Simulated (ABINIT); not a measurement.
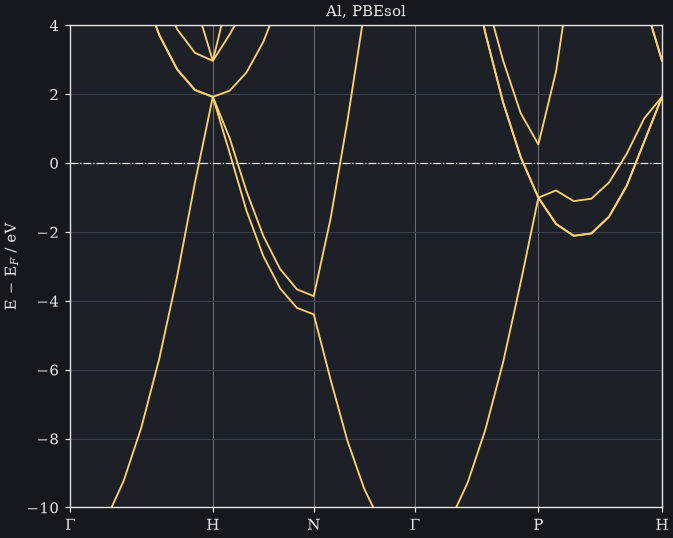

Write a caption that states what the plot shows.

Band structure of bcc Al, space group Im-3m, 1 atom in the primitive cell (cubic a = 3.182 Å). Method: PBEsol, PseudoDojo NC SR PBEsol v0.4.1 standard, no spin polarisation, no spin-orbit coupling, 12×12×12 k mesh, 544 eV cutoff, Fermi-Dirac smearing of 0.05 eV (ABINIT 10.8.3 (patched build)). Energies are counted from the Fermi level.

A metal: 3 bands cross the Fermi level along this path. Bands cross the Fermi level on every line of the path.

This isn't the form of Al at room conditions, which is fcc. Bands are joined in order of energy, so crossings between the computed points show as kinks or gaps.

Run time: the PBEsol band structure behind this needed 6.4 s of wall time on one thread of Arm Neoverse V2. Command: `abinit run.abi > log 2>&1`. The host was shared with other jobs, which can slow a run.
